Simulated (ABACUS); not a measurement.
# Electronic-structure run of MoTe2 (part 2 of 2)

MoTe2 (P6₃/mmc, 6 atoms in the cell); Kohn-Sham DFT of a periodic cell, r2SCAN, SG15 ONCV 1.2 PBE, no spin polarisation (ABACUS 3.10.1); cutoff 1306.15 eV, 6×6×1 k-mesh, fermi-dirac of 0.05 eV. The structure derives from an entry of the Crystallography Open Database.

Geometry of the input (Å; fractional positions):
```
3.5182  0.0000  0.0000
-1.7591  3.0469  0.0000
0.0000  0.0000  13.9736
Te 0.6667  0.3333  0.3790
Te 0.3333  0.6667  0.8790
Te 0.6667  0.3333  0.1210
Te 0.3333  0.6667  0.6210
Mo 0.6667  0.3333  0.7500
Mo 0.3333  0.6667  0.2500
```

### What the program printed, continued
```
----------------------------------------------------------

 PW ALGORITHM --------------- ION=   1  ELEC=   7--------------------------------

 Density error is 3.72441416013e-07
                          Error Threshold = 2.99258152702e-09
----------------------------------------------------------
     Energy           Rydberg                 eV
----------------------------------------------------------
 E_KohnSham     -970.1764065320      -13199.9271939990
 E_Harris       -970.1824458151      -13200.0093626617
 E_Fermi        0.9982675189         13.5821263859
----------------------------------------------------------

 PW ALGORITHM --------------- ION=   1  ELEC=   8--------------------------------

 Density error is 8.53588392677e-09
                          Error Threshold = 4.04827626101e-10
----------------------------------------------------------
     Energy           Rydberg                 eV
----------------------------------------------------------
 E_KohnSham     -970.1764066097      -13199.9271950571
 E_KS(sigma->0) -970.1764060811      -13199.9271878644
 E_Harris       -970.1775413434      -13199.9426339006
 E_band         -81.2680143686       -1105.7080605594
 E_one_elec     -425.8077238562      -5793.4112968547
 E_Hartree      242.7657118029       3302.9969595456
 E_xc           -102.3753348229      -1392.8878882499
 E_Ewald        -684.7590586762      -9316.6249551127
 E_entropy(-TS) -0.0000010573        -0.0000143854
 E_descf        0.0000000000         0.0000000000
 E_exx          0.0000000000         0.0000000000
 E_Fermi        0.9982447131         13.5818160963
----------------------------------------------------------

 charge density convergence is achieved
 final etot is -13199.927195 eV
 EFERMI = 13.581816096 eV
The vacuum level is 16.969736494 eV

 STATE ENERGY(eV) AND OCCUPATIONS    NSPIN == 1
 1/7 kpoint (Cartesian) = 0.0000 0.0000 0.0000 (4020 pws)
       1       -50.2056      0.0555556
       2       -50.2056      0.0555556
       3       -23.4321      0.0555556
       4       -23.4321      0.0555556
       5       -23.4320      0.0555556
       6       -23.4320      0.0555556
       7       -23.3656      0.0555556
       8       -23.3656      0.0555556
       9       -23.1696      0.0555556
      10       -23.1696      0.0555556
      11       -23.1693      0.0555556
      12       -23.1693      0.0555556
      13       -23.1351      0.0555556
      14       -23.1351      0.0555556
      15       -23.1338      0.0555556
      16       -23.1338      0.0555556
      17       -23.1006      0.0555556
      18       -23.1006      0.0555556
      19       -23.0987      0.0555556
      20       -23.0987      0.0555556
      21       -23.0909      0.0555556
      22       -23.0892      0.0555556
      23       -23.0783      0.0555556
      24       -23.0765      0.0555556
      25       -22.9560      0.0555556
      26       -22.9560      0.0555556
      27       -22.9557      0.0555556
      28       -22.9557      0.0555556
      29      -0.630126      0.0555556
      30      -0.321722      0.0555556
      31       0.285481      0.0555556
      32       0.770510      0.0555556
      33        6.99804      0.0555556
      34        8.31679      0.0555556
      35        9.89983      0.0555556
      36        11.1886      0.0555556
      37        11.1886      0.0555556
      38        11.2065      0.0555556
      39        11.2065      0.0555556
      40        12.0128      0.0555556
      41        12.0128      0.0555556
      42        12.0524      0.0555556
      43        12.0524      0.0555556
      44        12.1363      0.0555556
      45        12.6553      0.0555556
      46        13.1466      0.0555463
      47        16.0876    9.54316e-24
      48        16.0876    9.54316e-24
      49        16.2162    7.28726e-25
      50        16.2162    7.28726e-25
      51        16.2931    1.56756e-25
      52        16.2931    1.56756e-25
      53        16.5366    1.20143e-27
      54        16.5366    1.20143e-27
      55        19.2014    8.58077e-51
      56        19.8073    4.68217e-56
      57        21.0987    2.84346e-67
      58        21.4992    9.45041e-71
      59        22.1773    1.21740e-76
      60        22.8195    3.21642e-82
      61        22.8195    3.21642e-82
      62        23.3074    1.86014e-86

 2/7 kpoint (Cartesian) = -0.16667 0.096225 0.0000 (4003 pws)
       1       -50.2031       0.333333
       2       -50.2031       0.333333
       3       -23.4385       0.333333
       4       -23.4384       0.333333
       5       -23.4378       0.333333
       6       -23.4376       0.333333
       7       -23.4331       0.333333
       8       -23.4330       0.333333
       9       -23.1630       0.333333
      10       -23.1627       0.333333
      11       -23.1464       0.333333
      12       -23.1459       0.333333
      13       -23.1406       0.333333
      14       -23.1401       0.333333
      15       -23.1361       0.333333
      16       -23.1350       0.333333
      17       -23.1013       0.333333
      18       -23.0992       0.333333
      19       -23.0882       0.333333
      20       -23.0878       0.333333
      21       -23.0751       0.333333
      22       -23.0740       0.333333
      23       -23.0483       0.333333
      24       -23.0476       0.333333
      25       -22.9800       0.333333
      26       -22.9797       0.333333
      27       -22.9504       0.333333
      28       -22.9498       0.333333
      29      -0.234582       0.333333
      30      0.0666559       0.333333
      31       0.571733       0.333333
      32        1.01933       0.333333
      33        7.42971       0.333333
      34        8.71379       0.333333
      35        9.67498       0.333333
      36        10.3145       0.333333
      37        10.3965       0.333333
      38        10.9081       0.333333
      39        11.4859       0.333333
      40        11.5190       0.333333
      41        11.5310       0.333333
      42        11.5833       0.333333
      43        11.7983       0.333333
      44        12.1786       0.333333
      45        12.6821       0.333333
      46        12.7015       0.333333
      47        15.0265    9.43073e-14
      48        15.3326    2.06890e-16
      49        15.3425    1.69818e-16
      50        15.5749    1.62496e-18
      51        15.6062    8.69166e-19
      52        15.8924    2.83792e-21
      53        16.2862    1.07828e-24
      54        16.5946    2.25889e-27
      55        20.0370    2.84372e-57
      56        20.8391    3.06963e-64
      57        21.3108    2.45572e-68
      58        21.7100    8.36487e-72
      59        21.8683    3.52730e-73
      60        21.8933    2.13980e-73
      61        22.1938    5.25184e-76
      62        23.5067    2.07177e-87

 3/7 kpoint (Cartesian) = -0.33333 0.19245 0.0000 (4022 pws)
       1       -50.1982       0.333333
       2       -50.1982       0.333333
       3       -23.5181       0.333333
       4       -23.5178       0.333333
       5       -23.4532       0.333333
       6       -23.4528       0.333333
       7       -23.4511       0.333333
       8       -23.4508       0.333333
       9       -23.1576       0.333333
      10       -23.1571       0.333333
      11       -23.1499       0.333333
      12       -23.1496       0.333333
      13       -23.1418       0.333333
      14       -23.1410       0.333333
      15       -23.1339       0.333333
      16       -23.1332       0.333333
      17       -23.1024       0.333333
      18       -23.1000       0.333333
      19       -23.0921       0.333333
      20       -23.0895       0.333333
      21       -23.0671       0.333333
      22       -23.0659       0.333333
      23       -23.0139       0.333333
      24       -23.0120       0.333333
      25       -22.9555       0.333333
      26       -22.9545       0.333333
      27       -22.9417       0.333333
      28       -22.9405       0.333333
      29       0.776616       0.333333
      30        1.02924       0.333333
      31        1.29705       0.333333
      32        1.61689       0.333333
      33        7.99127       0.333333
      34        8.38841       0.333333
      35        8.79975       0.333333
      36        8.81901       0.333333
      37        9.11470       0.333333
      38        9.64426       0.333333
      39        10.7553       0.333333
      40        10.8504       0.333333
      41        11.0213       0.333333
      42        11.6768       0.333333
      43        11.8544       0.333333
      44        12.0563       0.333333
      45        12.1042       0.333333
      46        12.2573       0.333333
      47        14.3970    2.76678e-08
      48        14.7116    5.12928e-11
      49        14.9285    6.68832e-13
      50        14.9861    2.11405e-13
      51        15.5082    6.17482e-18
      52        16.4800    2.23612e-26
      53        16.6711    4.89322e-28
      54        16.9983    7.03658e-31
      55        18.6214    5.62120e-45
      56        19.5567    4.22694e-53
      57        19.8355    1.59954e-55
      58        20.0487    2.25203e-57
      59        20.2020    1.04829e-58
      60        21.3480    1.16674e-68
      61        21.8492    5.16531e-73
      62        22.2212    3.03371e-76

 4/7 kpoint (Cartesian) = 0.50000 0.86603 0.0000 (4009 pws)
       1       -50.1957       0.166667
       2       -50.1957       0.166667
       3       -23.5507       0.166667
       4       -23.5503       0.166667
       5       -23.4612       0.166667
       6       -23.4607       0.166667
       7       -23.4591       0.166667
       8       -23.4587       0.166667
       9       -23.1700       0.166667
      10       -23.1695       0.166667
      11       -23.1434       0.166667
      12       -23.1433       0.166667
      13       -23.1420       0.166667
      14       -23.1412       0.166667
      15       -23.1312       0.166667
      16       -23.1306       0.166667
      17       -23.1028       0.166667
      18       -23.1003       0.166667
      19       -23.0977       0.166667
      20       -23.0941       0.166667
      21       -23.0631       0.166667
      22       -23.0618       0.166667
      23       -23.0216       0.166667
      24       -23.0190       0.166667
      25       -22.9383       0.166667
      26       -22.9369       0.166667
      27       -22.9163       0.166667
      28       -22.9152       0.166667
      29        1.52701       0.166667
      30        1.66297       0.166667
      31        1.82521       0.166667
      32        1.96305       0.166667
      33        7.05573       0.166667
      34        7.33682       0.166667
      35        8.00924       0.166667
      36        8.12436       0.166667
      37        9.02137       0.166667
      38        9.73905       0.166667
      39        10.4390       0.166667
      40        10.5449       0.166667
      41        11.0275       0.166667
      42        11.1634       0.166667
      43        12.1101       0.166667
      44        12.1700       0.166667
      45        12.3811       0.166667
      46        12.6662       0.166667
      47        14.5083    1.49385e-09
      48        14.5641    4.89924e-10
      49        14.7424    1.38417e-11
      50        15.0450    3.25471e-14
      51        15.9891    2.05400e-22
      52        16.5087    6.29873e-27
      53        17.1046    4.20440e-32
      54        17.2637    1.74292e-33
      55        17.3771    1.80298e-34
      56        17.6252    1.26426e-36
      57        19.0783    3.01772e-49
      58        20.0873    5.20221e-58
      59        20.1801    8.12089e-59
      60        20.3110    5.92279e-60
      61        20.8233    2.10371e-64
      62        21.7066    4.47964e-72

 5/7 kpoint (Cartesian) = -0.16667 0.28868 0.0000 (4020 pws)
       1       -50.1994       0.333333
       2       -50.1994       0.333333
       3       -23.4994       0.333333
       4       -23.4993       0.333333
       5       -23.4658       0.333333
       6       -23.4655       0.333333
       7       -23.4299       0.333333
       8       -23.4295       0.333333
       9       -23.1565       0.333333
      10       -23.1565       0.333333
      11       -23.1473       0.333333
      12       -23.1470       0.333333
      13       -23.1387       0.333333
      14       -23.1386       0.333333
      15       -23.1380       0.333333
      16       -23.1378       0.333333
      17       -23.1031       0.333333
      18       -23.1008       0.333333
      19       -23.0905       0.333333
      20       -23.0885       0.333333
      21       -23.0692       0.333333
      22       -23.0680       0.333333
      23       -23.0100       0.333333
      24       -23.0085       0.333333
      25       -22.9756       0.333333
      26       -22.9753       0.333333
      27       -22.9435       0.333333
      28       -22.9423       0.333333
      29       0.477562       0.333333
      30       0.751776       0.333333
      31        1.08555       0.333333
      32        1.45212       0.333333
      33        8.06512       0.333333
      34        8.95678       0.333333
      35        9.34310       0.333333
      36        9.38108       0.333333
      37        9.53401       0.333333
      38        9.87123       0.333333
      39        10.1106       0.333333
      40        10.5915       0.333333
      41        11.3580       0.333333
      42        11.3650       0.333333
      43        11.8932       0.333333
      44        12.1665       0.333333
      45        12.2820       0.333333
      46        12.4066       0.333333
      47        14.0929    1.21170e-05
      48        14.8121    6.86386e-12
      49        14.8518    3.10448e-12
      50        14.8965    1.26982e-12
      51        15.2015    2.84613e-15
      52        15.6417    4.27523e-19
      53        16.3663    2.17382e-25
      54        17.1453    3.72136e-32
      55        20.0231    3.75244e-57
      56        20.5011    2.64502e-61
      57        21.1205    1.10391e-66
      58        21.6428    3.20558e-71
      59        21.8823    2.66413e-73
      60        22.1654    9.26291e-76
      61        22.3827    1.20139e-77
      62        22.5167    8.22649e-79

 6/7 kpoint (Cartesian) = 0.50000 0.67358 0.0000 (4029 pws)
       1       -50.1957       0.666667
       2       -50.1957       0.666667
       3       -23.5494       0.666667
       4       -23.5492       0.666667
       5       -23.4952       0.666667
       6       -23.4946       0.666667
       7       -23.4189       0.666667
       8       -23.4185       0.666667
       9       -23.1608       0.666667
      10       -23.1603       0.666667
      11       -23.1519       0.666667
      12       -23.1516       0.666667
      13       -23.1375       0.666667
      14       -23.1371       0.666667
      15       -23.1337       0.666667
      16       -23.1330       0.666667
      17       -23.1053       0.666667
      18       -23.1027       0.666667
      19       -23.1006       0.666667
      20       -23.0975       0.666667
      21       -23.0635       0.666667
      22       -23.0626       0.666667
      23       -23.0277       0.666667
      24       -23.0254       0.666667
      25       -22.9383       0.666667
      26       -22.9365       0.666667
      27       -22.9141       0.666667
      28       -22.9135       0.666667
      29        1.46568       0.666667
      30        1.63114       0.666667
      31        1.78949       0.666667
      32        1.97455       0.666667
      33        7.65695       0.666667
      34        7.87126       0.666667
      35        8.35254       0.666667
      36        8.40786       0.666667
      37        9.16833       0.666667
      38        9.78117       0.666667
      39        9.81080       0.666667
      40        10.1817       0.666667
      41        10.5560       0.666667
      42        10.8555       0.666667
      43        11.2012       0.666667
      44        11.4462       0.666667
      45        12.5465       0.666667
      46        12.7107       0.666667
      47        14.3158    2.80924e-07
      48        14.7320    6.81781e-11
      49        14.8421    7.53006e-12
      50        15.1187    2.98184e-14
      51        15.1482    1.65496e-14
      52        15.9520    1.72373e-21
      53        16.3395    7.42730e-25
      54        17.5212    4.04338e-35
      55        17.9758    4.55398e-39
      56        18.8429    1.33899e-46
      57        19.9255    5.28603e-56
      58        20.6693    1.83116e-62
      59        21.7050    1.84785e-71
      60        21.7678    5.26535e-72
      61        21.8658    7.41770e-73
      62        22.5368    1.10085e-78

[... levels at 1 further k points ...]

------------------------------------------------------------------------------------------
 TOTAL-FORCE (eV/Angstrom)
------------------------------------------------------------------------------------------
                       Te1         0.0000000000         0.0000000000        -0.1918239992
                       Te2         0.0000000000         0.0000000000        -0.1918239992
                       Te3         0.0000000000         0.0000000000         0.1918239992
                       Te4         0.0000000000         0.0000000000         0.1918239992
                       Mo1         0.0000000000         0.0000000000         0.0000000000
                       Mo2         0.0000000000         0.0000000000         0.0000000000
------------------------------------------------------------------------------------------

----------------------------------------------------------------
 TOTAL-STRESS (KBAR)
----------------------------------------------------------------
        19.1112227892         0.0000000000        -0.0000000000
         0.0000000000        19.1112227892         0.0000000000
         0.0000000000        -0.0000000000        13.2890809508
----------------------------------------------------------------
 TOTAL-PRESSURE: 17.170509 KBAR

 --------------------------------------------
 !FINAL_ETOT_IS -13199.9271950570819172 eV
 --------------------------------------------
```

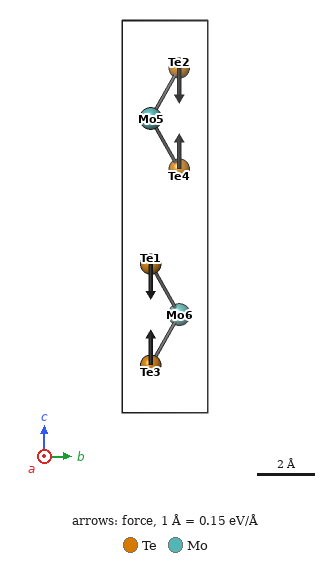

**Figure 1.** Forces on the atoms as black arrows (ball-and-stick view of the cell of the calculation, along the a axis; atoms are numbered from 1 in the order of the input). The largest act on all 4 Te atoms (0.19 eV/Å). The geometry is not a stationary point of this energy.

### Summary

| quantity | value |
| --- | --- |
| outcome | converged |
| space group (tolerance 0.01 Å) | P6₃/mmc (194) |
| electrons treated | 92 |
| free energy | −13199.9272 eV |
| Fermi energy | 13.582 eV |
| gap on the k-point mesh | 0.95 eV |
| pressure | 1.72 GPa |
| largest force (length of the vector) | 0.192 eV/Å |
| hardware | 4 threads of AMD EPYC (Zen 5), 32 GiB of memory available, shared host |
